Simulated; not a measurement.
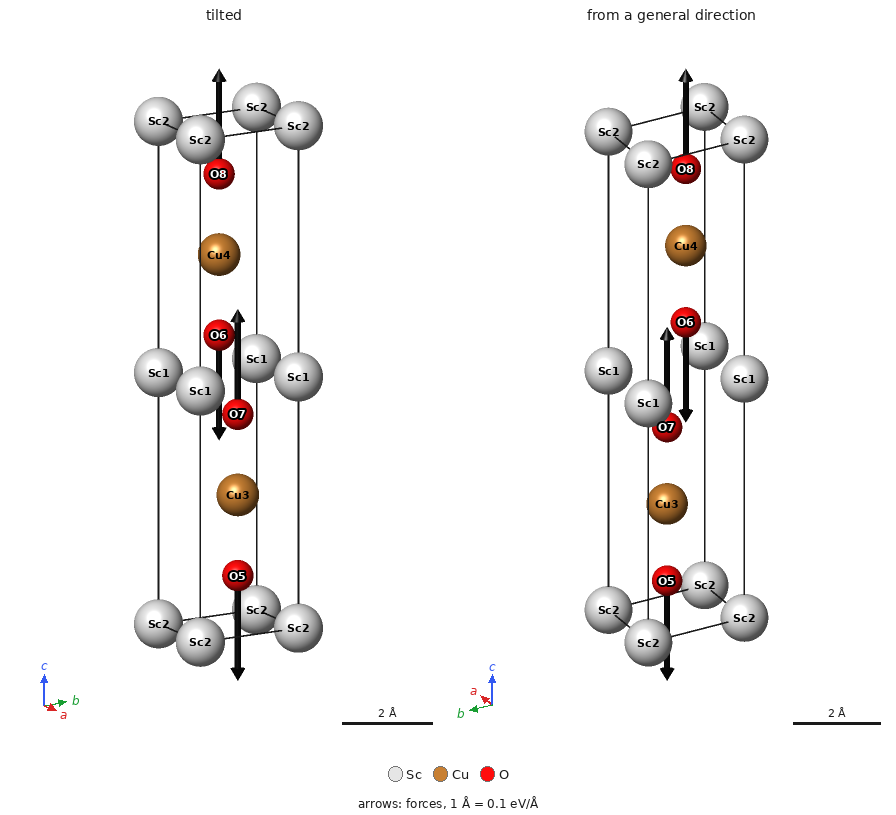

Shown here is a spheres-only view of the crystal, taken slightly off an axis and from a general direction. The lines enclose the simulation cell; boundary atoms appear with their images. The arrows are the computed forces on the atoms.

System: ScCuO₂. Setup: DFT, PBE0, plane waves, PAW; plane-wave cutoff 420 eV, 6×6×2 k-mesh, no spin polarisation.

### Would an optimiser stop at this geometry?

No. The atoms still feel forces of up to about 0.21 eV/Å, far above a usual threshold of 0.01 to 0.03 eV/Å.

### Where does the largest force act?

All O atoms, about 0.21 eV/Å.

Source of the structure: a measured structure from the Crystallography Open Database. Earlier steps of the study may have refined or changed the cell and positions. An electronic-structure calculation with the program was run on it.

Cost: the PBE0 single point behind this (8 atoms in its input) took 93 s on one NVIDIA H100 GPU, with 2 threads of AMD EPYC 7R13 (Zen 3). The host was shared, so the time is rough. The program was a development build.
